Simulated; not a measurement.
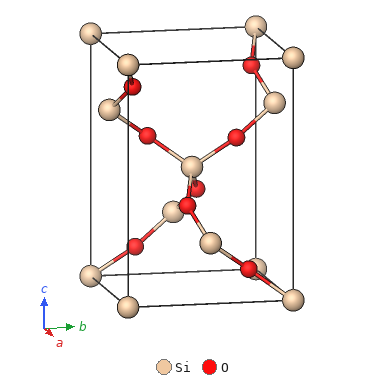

System: SiO₂, space group I-42d (No. 122). The picture shows the conventional cell.

Input of the run:
```
crystal:
  lattice:
    - [-2.5370362323, 2.5370362323, 3.6963779298]
    - [2.5370362323, -2.5370362323, 3.6963779298]
    - [2.5370362323, 2.5370362323, -3.6963779298]
  atoms:
    - { symbol: Si, position: [0.0, 0.0, 0.0] }
    - { symbol: Si, position: [0.75, 0.25, 0.5] }
    - { symbol: O, position: [0.9588394113, 0.625, 0.8338394113] }
    - { symbol: O, position: [0.375, 0.2088394113, 0.3338394113] }
    - { symbol: O, position: [0.7911605887, 0.125, 0.1661605887] }
    - { symbol: O, position: [0.875, 0.0411605887, 0.6661605887] }
basis:
  ecutwfc: 420
kpoints:
  mp_grid: { grid: [6, 6, 6] }
hamiltonian:
  xc: pbe
scf:
  occupations: { method: fixed }
output:
  eigenvalues: true
phonons:
  method: dfpt
  dielectric: true
  rigid_motions: translations
  eigenvectors: true
```

Launched with:
```bash
dft run input.yaml --threads 2 --pin off --max-ram 7168MiB --backend cpu --events-out ev --progress --plain --runs-dir out
```

Computed with an electronic-structure code: infrared-active and silent optical phonons at the zone centre of an insulator with atoms at rest in the given cell, intensity summed over the level, zero macroscopic field, imaginary frequencies are negative; PAW. Level: PBE, no spin polarisation.

```
                            setting   value
                        wave cutoff  420 eV
                             k mesh   6×6×6
                        occupations   fixed
volume relative to the relaxed cell    1.02
```

What does the calculation give for the infrared spectrum of the zone-centre phonons?

The strongest infrared line is at 1044.1 cm⁻¹, followed by 1036.4 (53 % of it), 437.0 (26 % of it) and 418.0 (15 % of it).

| frequency (cm⁻¹) | degeneracy | infrared ((D/Å)²/amu) |
| --- | --- | --- |
| 119.0 | 2 | 0.097 |
| 276.0 | 1 | 0 |
| 351.3 | 1 | 0 |
| 397.1 | 1 | 0 |
| 418.0 | 1 | 9.27 |
| 437.0 | 2 | 15.4 |
| 734.9 | 1 | 0 |
| 745.8 | 2 | 4.25 |
| 1036.4 | 1 | 31.6 |
| 1044.1 | 2 | 60.1 |
| 1099.6 | 1 | 0 |

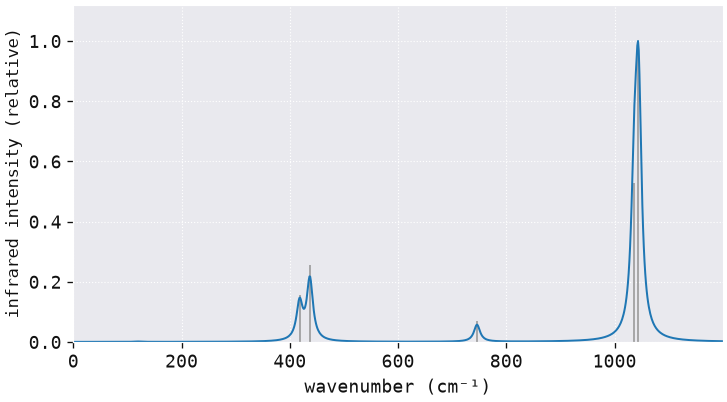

Lines are broadened by Lorentzians of 14 cm⁻¹ full width; the spectrum is scaled to its strongest line. These are zero-field (TO) frequencies; inactive modes don't show.

Time and hardware: the PBE phonon run behind this took 1.7 min of wall time on 2 threads of Arm Neoverse V2, with a peak memory of 1.1 GiB. The host was shared, so the time is rough. The program was a development build.
